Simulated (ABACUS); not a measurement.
## A series of single points on WS₂

System: WS₂ (R3m, 3 atoms in the cell).
Method: Kohn-Sham DFT of a periodic cell, PBE, PseudoDojo NC SR 0.4.1 PBE standard, no spin polarisation (ABACUS 3.10.1).

The 7 runs differ only in the geometry, by an even scaling of the cell at fixed fractional positions. The structure derives from an entry of the Crystallography Open Database.

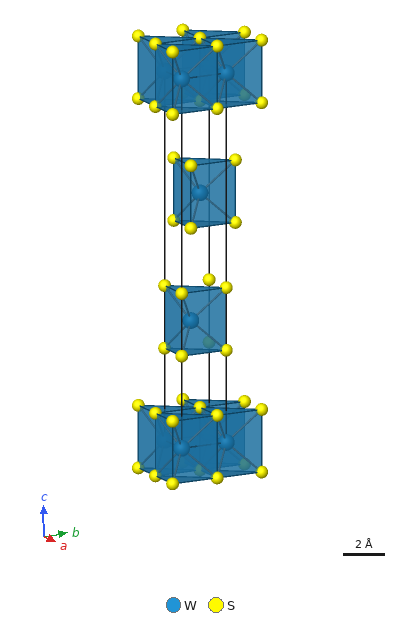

Figure 1. The structure of run 4 (polyhedral view of the cell 3 times as large as that of the calculation, set on its symmetry axes, seen slightly off an axis; polyhedra are completed across the faces of the cell).

## Input of run 4
```
INPUT_PARAMETERS
suffix              WS2
calculation         scf
basis_type          lcao
pseudo_dir          ./
orbital_dir         ./
symmetry            1
dft_functional      pbe
ecutwfc             100
pseudo_rcut         10
nspin               1
nbands              17
ks_solver           genelpa
smearing_method     fd
smearing_sigma      0.00367493
scf_thr             1e-07
scf_nmax            100
mixing_type         broyden
mixing_beta         0.7
cal_force           1
cal_stress          1
out_mul             1
out_chg             1
out_pot             2
out_elf             1
```

## File STRU of run 4
```
ATOMIC_SPECIES
W 183.8400 W.upf
S 32.0600 S.upf

NUMERICAL_ORBITAL
W_confined-atom_7au_3s2p2d1f.orb
S_confined-atom_7au_2s2p1d.orb

LATTICE_CONSTANT
1.8897261246

LATTICE_VECTORS
1.5790000000 0.9116360751 6.1633333333
-1.5790000000 0.9116360751 6.1633333333
0.0000000000 -1.8232721501 6.1633333333

ATOMIC_POSITIONS
Direct

W
0.0
1
0.0000000000 0.0000000000 0.0000000000 1 1 1

S
0.0
2
0.5810000000 0.5810000000 0.5810000000 1 1 1
0.7503000000 0.7503000000 0.7503000000 1 1 1
```

## File KPT of run 4
```
K_POINTS
0
Gamma
10 10 10 0 0 0
```

Command:
```bash
OMP_NUM_THREADS=1 mpirun -np 4 abacus > log
```

Run 3 differs from it as follows:
```diff
-out_chg             1
-out_pot             2
-out_elf             1
-1.5790000000 0.9116360751 6.1633333333
--1.5790000000 0.9116360751 6.1633333333
-0.0000000000 -1.8232721501 6.1633333333
+1.5684023653 0.9055175278 6.1219674337
+-1.5684023653 0.9055175278 6.1219674337
+0.0000000000 -1.8110350555 6.1219674337
```

## Results, with one run withheld

| run | volume per atom (Å³) | free energy per atom, from the lowest run given (meV) | pressure (GPa) | gap on the mesh (eV) |
| --- | --- | --- | --- | --- |
| 1 | 16.679 | 99.62 | 19.53 | 0.99 |
| 2 | 17.034 | 61.69 | 14.80 | 1.01 |
| 3 | 17.389 | ? | ? | ? |
| 4 | 17.744 | 14.67 | 6.71 | 1.06 |
| 5 | 18.099 | 3.70 | 3.26 | 1.08 |
| 6 | 18.454 | 0.00 | 0.14 | 1.09 |
| 7 | 18.809 | 2.85 | −2.67 | 1.11 |

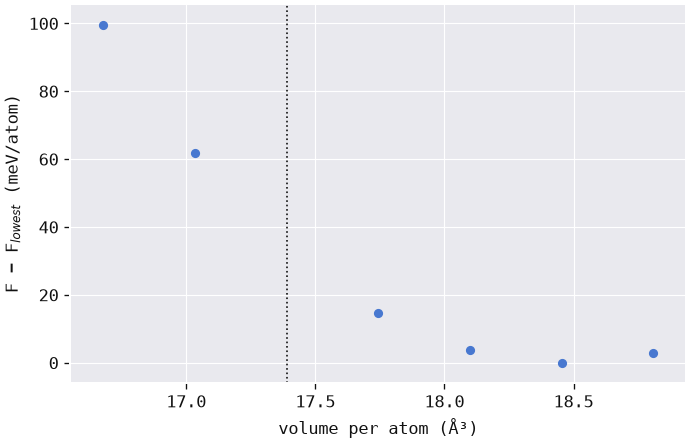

Figure 2. Free energy per atom of the runs given; the dotted line marks run 3.

Fit the runs given and predict run 3.

A cubic polynomial in V^(−2/3) (the Birch–Murnaghan form), fitted to the 6 runs given, misses them by under 0.01 meV per atom. With x = V^(−2/3) − 0.14681 Å⁻², it reads F = 13.311 + 7218.9 x + 9.8275e+05 x² + 1.2487e+06 x³ (meV per atom). At run 3 it gives 33.70 meV per atom, and the run itself gives 33.71. The slope of the fit gives a pressure −dF/dV of 10.54 GPa there, and the run prints 10.54 GPa. The fit has its minimum at 18.471 Å³ per atom, where V d²F/dV² gives 153 GPa. Cell shape and fractional positions are held, so this is the stiffness under even scaling; the relaxed bulk modulus wasn't computed and can be far lower in a crystal of layers, chains or molecules like this one. The gap on the mesh goes, without turning, from 0.99 eV in run 1 to 1.11 eV in run 7; run 3 has 1.04 eV. These are gaps of this functional on this mesh, which can miss the band edges; they aren't the measured gap.

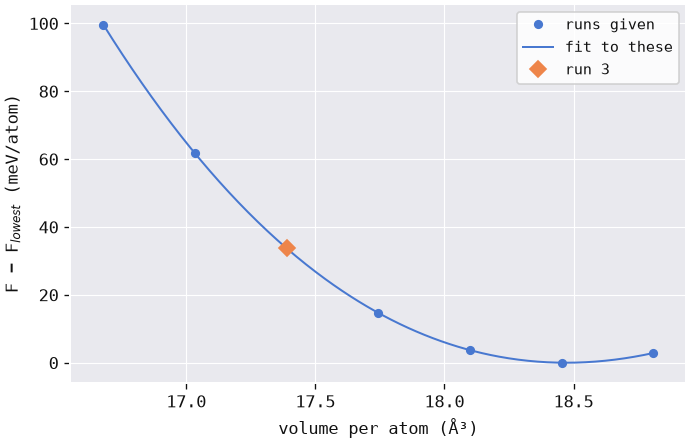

Figure 3. The fit and the withheld run.

## Some lines of the output (run 3)
```
[...]
 E_Fermi        0.9359340518         12.7340360565
 E_Fermi        0.9249963438         12.5852209043
 E_Fermi        0.9288292620         12.6373704321
 E_Fermi        0.9287962285         12.6369209891
 E_Fermi        0.9287969081         12.6369302351
 E_Fermi        0.9288121078         12.6371370373
 E_Fermi        0.9288103751         12.6371134634
 E_Fermi        0.9288105343         12.6371156288
 E_KS(sigma->0) -195.9992803593      -2666.7070167861
 E_Fermi        0.9288105849         12.6371163174
 final etot is -2666.707017 eV
 EFERMI = 12.637116317 eV
 TOTAL-PRESSURE: 105.446707 KBAR
 !FINAL_ETOT_IS -2666.7070169551529943 eV
```

Notes: Points of doubt noted for this run: home made orbitals. Spin–orbit coupling is left out, which matters for W.

Wall time of the runs with 3 atoms in the input: PBE equation of state (6 runs), 21 to 24 s each; PBE single point, 24 s. They ran on 4 MPI ranks of AMD EPYC 7B13 (Zen 3). This isn't a like-for-like benchmark. The hosts were shared with other jobs.
